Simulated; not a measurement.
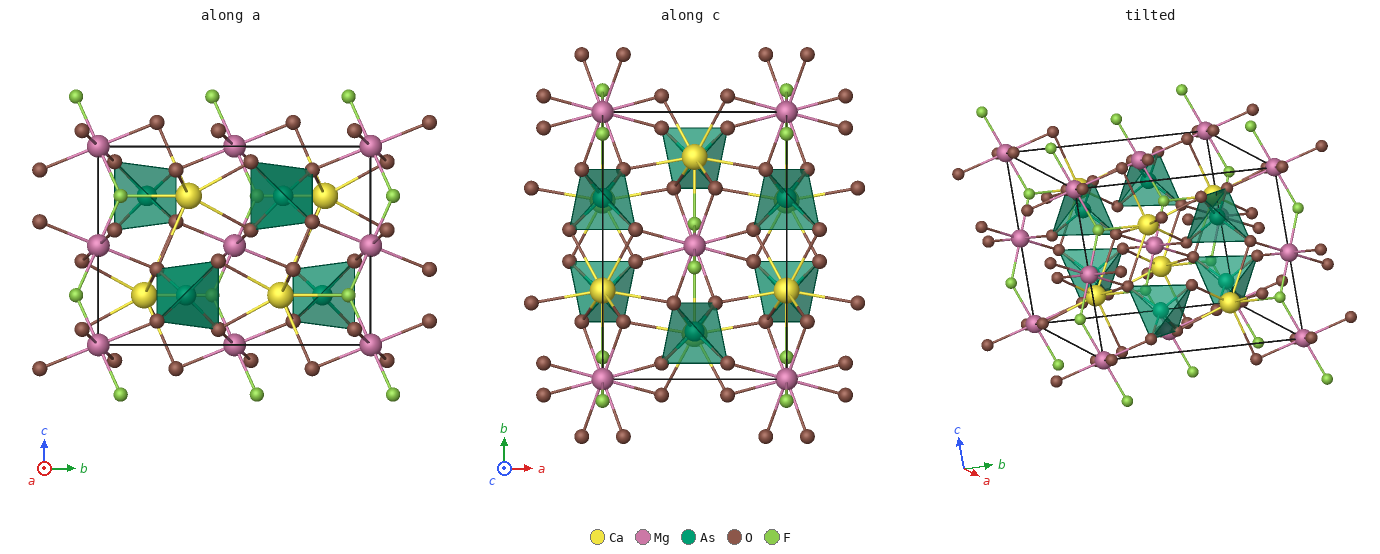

This polyhedral model is shown along the a axis, along the c axis and slightly off an axis. The frame is the conventional unit cell; atoms at its boundary are shown with their periodic copies. Some atoms of the next cells are drawn as well.

It has the composition CaMgAsO$_{4}$F. Its lattice is base-centred monoclinic, its space group C2/c (No. 15). In the cell are 4 Ca, 4 Mg, 4 As, 16 O, 4 F, which makes 4 formula units. The polyhedra are AsO4 tetrahedra; they share no atoms with one another. Ca is linked to six O and one F. Mg is linked to four O and two F in a distorted octahedral arrangement. Each As atom has four O in a tetrahedral arrangement around it. The F atoms are each bonded to two Mg and one Ca. O takes two kinds of site: 8f with one Ca, one Mg and one As; 8f with two Ca, one As and one Mg in a distorted tetrahedral arrangement. The bonds build a three-dimensional framework.

The initial geometry was a structure listed in the Materials Project. Earlier steps of the study may have refined or changed the cell and positions. It was the input of a calculation with the program.

At this level of theory the cell isn't at rest (stretched, at -7 GPa and force components up to 0.6 eV/Å), so its distances can differ from those at equilibrium, the more so the softer the solid.

The run behind this (16 atoms in its input) took 58 s of wall time on one thread of Intel Xeon Platinum 8488C (Sapphire Rapids). Command: `dft run input.yaml --threads 1 --pin off --max-ram 2560MiB --backend cpu --events-out ev --progress --plain --runs-dir out`. The host was shared with other jobs. The program was a development build.
